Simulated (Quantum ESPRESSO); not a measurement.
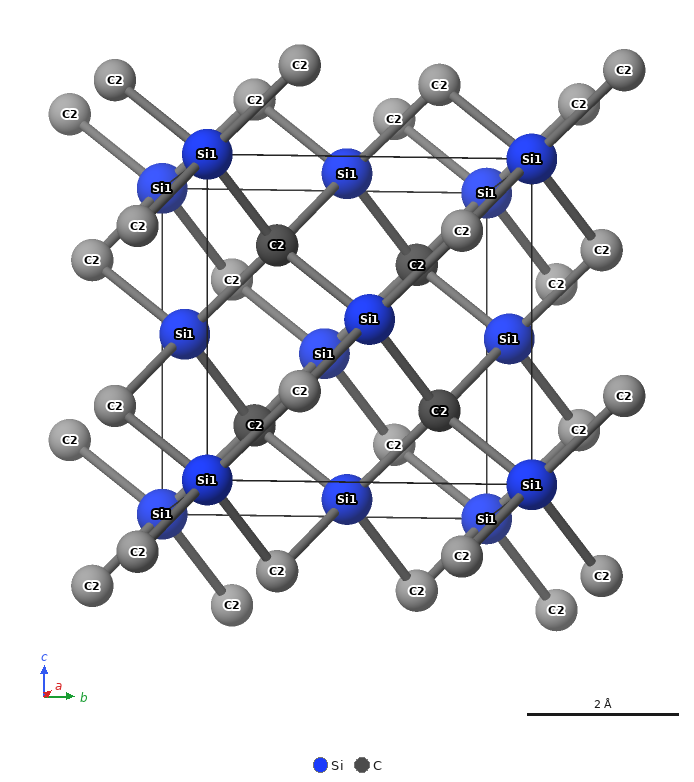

*The input geometry (ball-and-stick view of the cell 4 times as large as that of the calculation, set on its symmetry axes, seen at an oblique angle; neighbours outside the cell are drawn fainter; atoms are numbered from 1 in the order of the input). An atom can appear more than once, as a periodic image.*

Near neighbours in the periodic cell (some may lie outside the picture): Si has 4 C at 1.89 Å; C has 4 Si at 1.89 Å.

## Relaxation of cell and atoms, with input and output: SiC (part 1 of 4)

System: SiC (2 atoms in the cell).
Method: Kohn-Sham DFT of a periodic cell, PBEsol, SSSP 1.3 efficiency PBE, no spin polarisation (Quantum ESPRESSO 7.5).

The structure derives from an entry of the Crystallography Open Database.

The program's output:
```
This program is part of the open-source Quantum ESPRESSO suite
     for quantum simulation of materials; please cite
         "P. Giannozzi et al., J. Phys.:Condens. Matter 21 395502 (2009);
         "P. Giannozzi et al., J. Phys.:Condens. Matter 29 465901 (2017);
         "P. Giannozzi et al., J. Chem. Phys. 152 154105 (2020);
          URL
     in publications or presentations arising from this work. More details at

     file C.pbe-n-kjpaw_psl.1.0.0.UPF: wavefunction(s)  2S 2P renormalized

     IMPORTANT: XC functional enforced from input :
     Exchange-correlation= PBESOL
                           (   1   4  10   8   0   0   0)
     Any further DFT definition will be discarded
     Please, verify this is what you really want

     Message from routine setup:
     using ibrav=0 with symmetry is DISCOURAGED, use correct ibrav instead

     G-vector sticks info
     --------------------
     sticks:   dense  smooth     PW     G-vecs:    dense   smooth      PW
     Sum        1177     583    187                26813     9409    1687

     Using Slab Decomposition

     bravais-lattice index     =            0
     lattice parameter (alat)  =       5.8233  a.u.
     unit-cell volume          =     139.6363 (a.u.)^3
     number of atoms/cell      =            2
     number of atomic types    =            2
     number of electrons       =         8.00
     number of Kohn-Sham states=            9
     kinetic-energy cutoff     =      63.0000  Ry
     charge density cutoff     =     506.0000  Ry
     scf convergence threshold =      4.0E-10
     mixing beta               =       0.5000
     number of iterations used =            8  plain     mixing
     energy convergence thresh.=      1.0E-05
     force convergence thresh. =      4.0E-04
     press convergence thresh. =      3.0E-01
     Exchange-correlation= PBESOL
                           (   1   4  10   8   0   0   0)
     nstep                     =           40

     celldm(1)=   5.823326  celldm(2)=   0.000000  celldm(3)=   0.000000
     celldm(4)=   0.000000  celldm(5)=   0.000000  celldm(6)=   0.000000

     crystal axes: (cart. coord. in units of alat)
               a(1) = (   0.000000   0.707107   0.707107 )
               a(2) = (   0.707107   0.000000   0.707107 )
               a(3) = (   0.707107   0.707107   0.000000 )

     reciprocal axes: (cart. coord. in units 2 pi/alat)
               b(1) = ( -0.707107  0.707107  0.707107 )
               b(2) = (  0.707107 -0.707107  0.707107 )
               b(3) = (  0.707107  0.707107 -0.707107 )

     PseudoPot. # 1 for Si read from file:
     Si.pbe-n-rrkjus_psl.1.0.0.UPF
     Pseudo is Ultrasoft + core correction, Zval =  4.0
     Generated using "atomic" code by A. Dal Corso  v.5.1
     Using radial grid of 1141 points,  6 beta functions with:
                l(1) =   0
                l(2) =   0
                l(3) =   1
                l(4) =   1
                l(5) =   2
                l(6) =   2
     Q(r) pseudized with 0 coefficients

     PseudoPot. # 2 for C  read from file:
     C.pbe-n-kjpaw_psl.1.0.0.UPF
     Pseudo is Projector augmented-wave + core cor, Zval =  4.0
     Generated using "atomic" code by A. Dal Corso  v.5.1
     Shape of augmentation charge: PSQ
     Using radial grid of 1073 points,  4 beta functions with:
                l(1) =   0
                l(2) =   0
                l(3) =   1
                l(4) =   1
     Q(r) pseudized with 0 coefficients

     atomic species   valence    mass     pseudopotential
     Si                4.00    28.08500     Si( 1.00)
     C                 4.00    12.01100     C ( 1.00)

     24 Sym. Ops. (no inversion) found

   Cartesian axes

     site n.     atom                  positions (alat units)
         1        Si     tau(   1) = (   0.0000000   0.0000000   0.0000000  )
         2        C      tau(   2) = (   1.0606602   1.0606602   1.0606602  )

     number of k points=    47  Fermi-Dirac smearing, width (Ry)=  0.0037
                       cart. coord. in units 2pi/alat
        k(    1) = (   0.0000000   0.0000000   0.0000000), wk =   0.0020000
        k(    2) = (   0.0707107   0.0707107  -0.0707107), wk =   0.0160000
        k(    3) = (   0.1414214   0.1414214  -0.1414214), wk =   0.0160000
        k(    4) = (   0.2121320   0.2121320  -0.2121320), wk =   0.0160000
        k(    5) = (   0.2828427   0.2828427  -0.2828427), wk =   0.0160000
        k(    6) = (  -0.3535534  -0.3535534   0.3535534), wk =   0.0080000
        k(    7) = (   0.1414214  -0.0000000   0.0000000), wk =   0.0120000
        k(    8) = (   0.2121320   0.0707107  -0.0707107), wk =   0.0480000
        k(    9) = (   0.2828427   0.1414214  -0.1414214), wk =   0.0480000
        k(   10) = (   0.3535534   0.2121320  -0.2121320), wk =   0.0480000
        k(   11) = (  -0.2828427  -0.4242641   0.4242641), wk =   0.0480000
        k(   12) = (  -0.2121320  -0.3535534   0.3535534), wk =   0.0480000
        k(   13) = (  -0.1414214  -0.2828427   0.2828427), wk =   0.0480000
        k(   14) = (  -0.0707107  -0.2121320   0.2121320), wk =   0.0480000
        k(   15) = (   0.0000000  -0.1414214   0.1414214), wk =   0.0240000
        k(   16) = (   0.2828427  -0.0000000   0.0000000), wk =   0.0120000
        k(   17) = (   0.3535534   0.0707107  -0.0707107), wk =   0.0480000
        k(   18) = (   0.4242641   0.1414214  -0.1414214), wk =   0.0480000
        k(   19) = (  -0.2121320  -0.4949747   0.4949747), wk =   0.0480000
        k(   20) = (  -0.1414214  -0.4242641   0.4242641), wk =   0.0480000
        k(   21) = (  -0.0707107  -0.3535534   0.3535534), wk =   0.0480000
        k(   22) = (   0.0000000  -0.2828427   0.2828427), wk =   0.0240000
        k(   23) = (   0.4242641   0.0000000  -0.0000000), wk =   0.0120000
        k(   24) = (   0.4949747   0.0707107  -0.0707107), wk =   0.0480000
        k(   25) = (  -0.1414214  -0.5656854   0.5656854), wk =   0.0480000
        k(   26) = (  -0.0707107  -0.4949747   0.4949747), wk =   0.0480000
        k(   27) = (  -0.0000000  -0.4242641   0.4242641), wk =   0.0240000
        k(   28) = (   0.5656854  -0.0000000   0.0000000), wk =   0.0120000
        k(   29) = (  -0.0707107  -0.6363961   0.6363961), wk =   0.0480000
        k(   30) = (   0.0000000  -0.5656854   0.5656854), wk =   0.0240000
        k(   31) = (  -0.7071068   0.0000000   0.0000000), wk =   0.0060000
        k(   32) = (   0.2828427   0.1414214   0.0000000), wk =   0.0480000
        k(   33) = (   0.3535534   0.2121320  -0.0707107), wk =   0.0960000
        k(   34) = (  -0.2828427  -0.4242641   0.5656854), wk =   0.0960000
        k(   35) = (  -0.2121320  -0.3535534   0.4949747), wk =   0.0480000
        k(   36) = (   0.4242641   0.1414214  -0.0000000), wk =   0.0480000
        k(   37) = (  -0.2121320  -0.4949747   0.6363961), wk =   0.0960000
        k(   38) = (  -0.1414214  -0.4242641   0.5656854), wk =   0.0960000
        k(   39) = (  -0.0707107  -0.3535534   0.4949747), wk =   0.0960000
        k(   40) = (   0.0000000  -0.2828427   0.4242641), wk =   0.0480000
        k(   41) = (  -0.1414214  -0.5656854   0.7071068), wk =   0.0480000
        k(   42) = (  -0.0707107  -0.4949747   0.6363961), wk =   0.0960000
        k(   43) = (  -0.0000000  -0.4242641   0.5656854), wk =   0.0480000
        k(   44) = (  -0.7071068   0.1414214   0.0000000), wk =   0.0240000
        k(   45) = (  -0.1414214  -0.4242641   0.7071068), wk =   0.0480000
        k(   46) = (  -0.0707107  -0.3535534   0.6363961), wk =   0.0480000
        k(   47) = (  -0.7071068   0.2828427   0.0000000), wk =   0.0240000

     Dense  grid:    26813 G-vectors     FFT dimensions: (  45,  45,  45)

     Smooth grid:     9409 G-vectors     FFT dimensions: (  30,  30,  30)

     Initial potential from superposition of free atoms

     starting charge       7.9994, renormalised to       8.0000
     Starting wfcs are    8 randomized atomic wfcs +    1 random wfcs

     Self-consistent Calculation

     iteration #  1     ecut=    63.00 Ry     beta= 0.50
     Davidson diagonalization with overlap
     ethr =  1.00E-02,  avg # of iterations =  5.4

     total energy              =     -29.40133687 Ry
     estimated scf accuracy    <       0.41050764 Ry

     iteration #  2     ecut=    63.00 Ry     beta= 0.50
     Davidson diagonalization with overlap
     ethr =  5.13E-03,  avg # of iterations =  1.6

     total energy              =     -29.49989621 Ry
     estimated scf accuracy    <       0.02318232 Ry

     iteration #  3     ecut=    63.00 Ry     beta= 0.50
     Davidson diagonalization with overlap
     ethr =  2.90E-04,  avg # of iterations =  1.9

     total energy              =     -29.50270247 Ry
     estimated scf accuracy    <       0.00293242 Ry

     iteration #  4     ecut=    63.00 Ry     beta= 0.50
     Davidson diagonalization with overlap
     ethr =  3.67E-05,  avg # of iterations =  2.9

     total energy              =     -29.50286872 Ry
     estimated scf accuracy    <       0.00028233 Ry

     iteration #  5     ecut=    63.00 Ry     beta= 0.50
     Davidson diagonalization with overlap
     c_bands:  1 eigenvalues not converged
     ethr =  3.53E-06,  avg # of iterations =  3.7

     total energy              =     -29.50291711 Ry
     estimated scf accuracy    <       0.00000361 Ry

     iteration #  6     ecut=    63.00 Ry     beta= 0.50
     Davidson diagonalization with overlap
     ethr =  4.52E-08,  avg # of iterations =  2.3

     total energy              =     -29.50291835 Ry
     estimated scf accuracy    <       0.00000012 Ry

     iteration #  7     ecut=    63.00 Ry     beta= 0.50
     Davidson diagonalization with overlap
     ethr =  1.54E-09,  avg # of iterations =  2.0

     total energy              =     -29.50291835 Ry
     estimated scf accuracy    <       0.00000006 Ry

     iteration #  8     ecut=    63.00 Ry     beta= 0.50
     Davidson diagonalization with overlap
     ethr =  7.20E-10,  avg # of iterations =  2.0

     total energy              =     -29.50291836 Ry
     estimated scf accuracy    <          2.5E-09 Ry

     iteration #  9     ecut=    63.00 Ry     beta= 0.50
     Davidson diagonalization with overlap
     ethr =  3.19E-11,  avg # of iterations =  1.9

     End of self-consistent calculation

          k = 0.0000 0.0000 0.0000 (  1243 PWs)   bands (ev):

    -6.0217   9.4145   9.4145   9.4145  15.6012  16.6611  16.6611  16.6611
    23.8691

          k = 0.0707 0.0707-0.0707 (  1209 PWs)   bands (ev):

    -5.8255   8.3981   9.2797   9.2797  15.8541  16.9052  16.9052  16.9366
    22.9000

          k = 0.1414 0.1414-0.1414 (  1173 PWs)   bands (ev):

    -5.2452   6.2653   8.9708   8.9708  15.5497  17.2625  17.2625  18.1325
    22.2278

          k = 0.2121 0.2121-0.2121 (  1170 PWs)   bands (ev):

    -4.3153   3.9386   8.6534   8.6534  15.1354  17.1157  17.1157  19.0809
    23.0502

          k = 0.2828 0.2828-0.2828 (  1173 PWs)   bands (ev):

    -3.1597   1.8668   8.4341   8.4341  14.8638  16.7313  16.7313  19.3430
    24.9437

          k =-0.3536-0.3536 0.3536 (  1170 PWs)   bands (ev):

    -2.4153   0.8064   8.3574   8.3574  14.7729  16.5613  16.5613  19.3395
    25.4130

          k = 0.1414-0.0000 0.0000 (  1199 PWs)   bands (ev):

    -5.7601   8.6580   8.9359   8.9359  15.8194  16.4030  17.3701  17.3701
    21.4541

          k = 0.2121 0.0707-0.0707 (  1186 PWs)   bands (ev):

    -5.3075   6.9929   8.5025   8.7867  15.4668  16.7702  17.9673  17.9939
    20.7359

          k = 0.2828 0.1414-0.1414 (  1183 PWs)   bands (ev):

    -4.4914   4.7758   8.1620   8.4134  15.1763  16.9674  18.0867  18.3080
    21.6187

          k = 0.3536 0.2121-0.2121 (  1176 PWs)   bands (ev):

    -3.3911   2.6268   7.9647   8.0074  14.9322  16.5638  17.6423  19.3901
    22.7850

          k =-0.2828-0.4243 0.4243 (  1184 PWs)   bands (ev):

    -2.3738   1.1045   7.6011   8.0638  14.9153  16.2975  17.1975  20.0406
    24.2146

          k =-0.2121-0.3536 0.3536 (  1181 PWs)   bands (ev):

    -2.6461   1.4808   7.4122   8.3099  15.1547  16.3425  17.0231  20.0309
    24.4382

          k =-0.1414-0.2828 0.2828 (  1176 PWs)   bands (ev):

    -3.7805   3.3136   7.4504   8.6854  15.5344  16.7460  17.1313  19.3917
    22.2578

          k =-0.0707-0.2121 0.2121 (  1187 PWs)   bands (ev):

    -4.8020   5.5109   7.7484   9.0824  15.9654  17.1142  17.2244  18.4316
    21.0706

          k = 0.0000-0.1414 0.1414 (  1191 PWs)   bands (ev):

    -5.5011   7.4532   8.4041   9.3347  16.2528  16.6102  16.9688  17.9431
    21.4505

          k = 0.2828-0.0000 0.0000 (  1191 PWs)   bands (ev):

    -4.9855   7.0219   7.9541   7.9541  14.2882  16.4057  18.9984  18.9984
    20.1769

          k = 0.3536 0.0707-0.0707 (  1183 PWs)   bands (ev):

    -4.2954   5.4759   7.4973   7.5360  13.7831  16.1261  19.0450  19.5742
    21.5163

          k = 0.4243 0.1414-0.1414 (  1189 PWs)   bands (ev):

    -3.2931   3.5467   6.7877   7.3484  13.6261  16.8912  18.8861  19.3553
    22.7837

          k =-0.2121-0.4950 0.4950 (  1176 PWs)   bands (ev):

    -2.1986   1.8766   6.1046   7.4223  13.6928  17.5628  18.8212  19.6614
    23.1656

          k =-0.1414-0.4243 0.4243 (  1176 PWs)   bands (ev):

    -1.9557   1.5614   5.6554   7.7407  14.1202  17.5961  18.3792  20.5335
    23.5464

          k =-0.0707-0.3536 0.3536 (  1178 PWs)   bands (ev):

    -2.9336   2.9632   5.5658   8.2362  14.9061  17.5882  18.0984  19.6273
    22.0634

          k = 0.0000-0.2828 0.2828 (  1169 PWs)   bands (ev):

    -4.0035   4.5933   6.1576   8.7645  15.8899  17.3492  17.7265  18.4917
    20.8528

          k = 0.4243 0.0000-0.0000 (  1182 PWs)   bands (ev):

    -3.7368   5.0488   7.0308   7.0308  12.4752  14.9022  20.8845  20.8845
    21.7422

          k = 0.4950 0.0707-0.0707 (  1189 PWs)   bands (ev):

    -2.8602   3.8178   6.2282   6.7670  12.1764  14.9166  20.9644  21.2769
    23.0886

          k =-0.1414-0.5657 0.5657 (  1182 PWs)   bands (ev):

    -1.8227   2.5718   5.0152   6.7877  12.4186  16.2471  20.7554  20.8858
    23.4349

          k =-0.0707-0.4950 0.4950 (  1170 PWs)   bands (ev):

    -1.2647   2.0186   4.1261   7.0881  12.9263  18.0272  20.2315  20.7650
    22.5612

          k =-0.0000-0.4243 0.4243 (  1173 PWs)   bands (ev):

    -1.9170   2.6392   4.0966   7.6153  13.7724  18.7100  19.3422  20.1618
    22.8358

          k = 0.5657-0.0000 0.0000 (  1190 PWs)   bands (ev):

    -2.1342   2.9419   6.4162   6.4162  11.1263  13.9187  22.5773  22.5773
    23.3973

          k =-0.0707-0.6364 0.6364 (  1176 PWs)   bands (ev):

    -1.2863   2.0735   5.5439   6.3547  11.3033  14.3144  22.6626  22.6724
    23.7563

          k = 0.0000-0.5657 0.5657 (  1156 PWs)   bands (ev):

    -0.8772   1.9422   4.2239   6.5908  12.0091  16.0118  21.8303  22.2854
    22.7854

          k =-0.7071 0.0000 0.0000 (  1162 PWs)   bands (ev):

    -0.9469   1.5637   6.2033   6.2033  10.6554  13.5999  23.3588  23.3589
    24.0900

          k = 0.2828 0.1414 0.0000 (  1192 PWs)   bands (ev):

    -4.7357   5.9620   7.3384   8.6344  15.1494  16.9854  17.9024  18.5587
    20.9320

          k = 0.3536 0.2121-0.0707 (  1179 PWs)   bands (ev):

    -3.8226   4.1578   6.6477   8.2253  15.0117  17.0401  18.0004  18.8876
    21.8307

          k =-0.2828-0.4243 0.5657 (  1169 PWs)   bands (ev):

    -2.6978   2.2663   6.4193   7.7705  14.8277  16.5257  18.6114  19.5983
    22.9284
```

Time and hardware: the PBEsol cell relaxation behind this (2 atoms in its input) took 24 s (wall time) on one thread of Intel Xeon 6975P-C (Granite Rapids). Launch command: `OMP_NUM_THREADS=1 pw.x -in pw.in > pw.out`. The host was shared with other jobs, which can slow a run.
